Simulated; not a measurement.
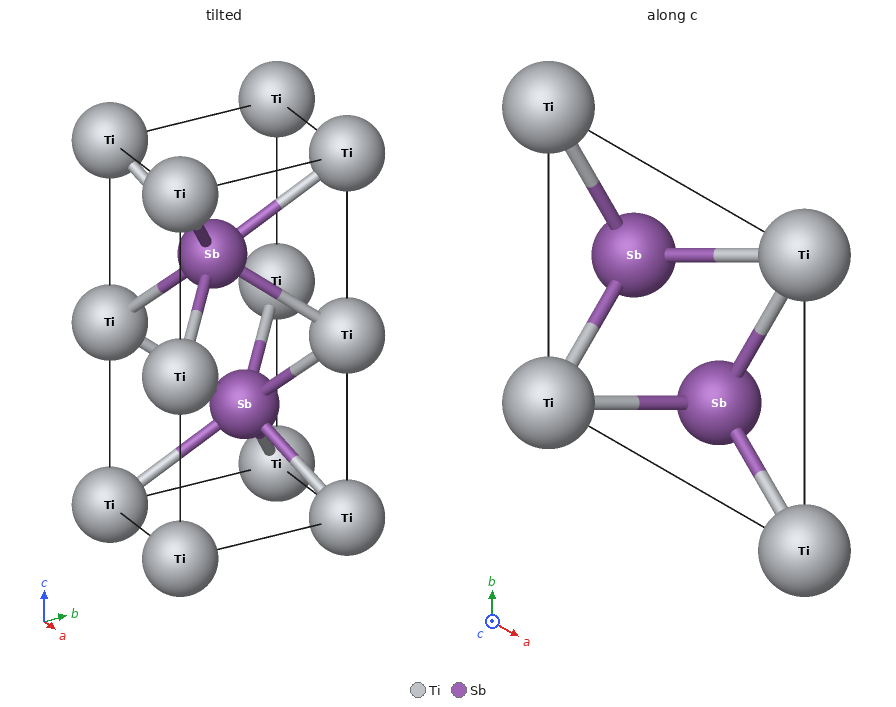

The figure gives a ball-and-stick picture of the atoms, viewed slightly off an axis and along the c axis. Lines trace the edges of the conventional unit cell.

TiSb, nickel arsenide (NiAs) type, space group P6_3/mmc (No. 194), a = 4.055 Å, b = 4.055 Å, c = 6.236 Å, α = 90.00°, β = 90.00°, γ = 120.00°. It goes back to a structure as deposited in the Crystallography Open Database. Earlier steps of the study may have refined or changed the cell and positions. An electronic-structure calculation with the program was run on it.

This one geometry was computed with an electronic-structure code (DFT, plane waves, PAW) at four levels of theory: LDA, r2SCAN, PBE and PBE with spin-orbit coupling.

Question: Which level gives the highest pressure at this volume, and what does that say about its equilibrium volume?

Answer: Highest: PBE (0.0 GPa) and PBE with spin-orbit coupling (0.0 GPa), which points to the largest equilibrium volume. Lowest, with the smallest volume: LDA (-6.2 GPa). Levels within 0.5 GPa of each other can't be told apart.

Question: How does the band gap change with the level of theory?

Answer: All levels give a metal.

Question: Collect the results in a table.

Answer:
| level | cutoff (eV) | k-mesh of the run's cell | gap (eV) | pressure (GPa) |
| --- | --- | --- | --- | --- |
| LDA | 420 | 12×12×8 | metal | -6.2 |
| r2SCAN | 500 | 12×12×8 | metal | -0.8 |
| PBE | 420 | 12×12×8 | metal | 0.0 |
| PBE with spin-orbit coupling | 420 | 12×12×8 | metal | 0.0 |

Gaps are taken on the k-mesh or band path of each run.

Wall-clock times with 4 atoms in the input: PBE single point, 44 s; LDA single point, 46 s; r2SCAN single point, 71 s; PBE single point with spin-orbit coupling, 1.7 min. They ran on one thread of Intel Xeon 6975P-C (Granite Rapids). Launch command: `dft run input.yaml --threads 1 --pin off --max-ram 2560MiB --backend cpu --events-out ev --progress --plain --runs-dir out`. This isn't a like-for-like benchmark. The hosts were shared, and the program was a development build.
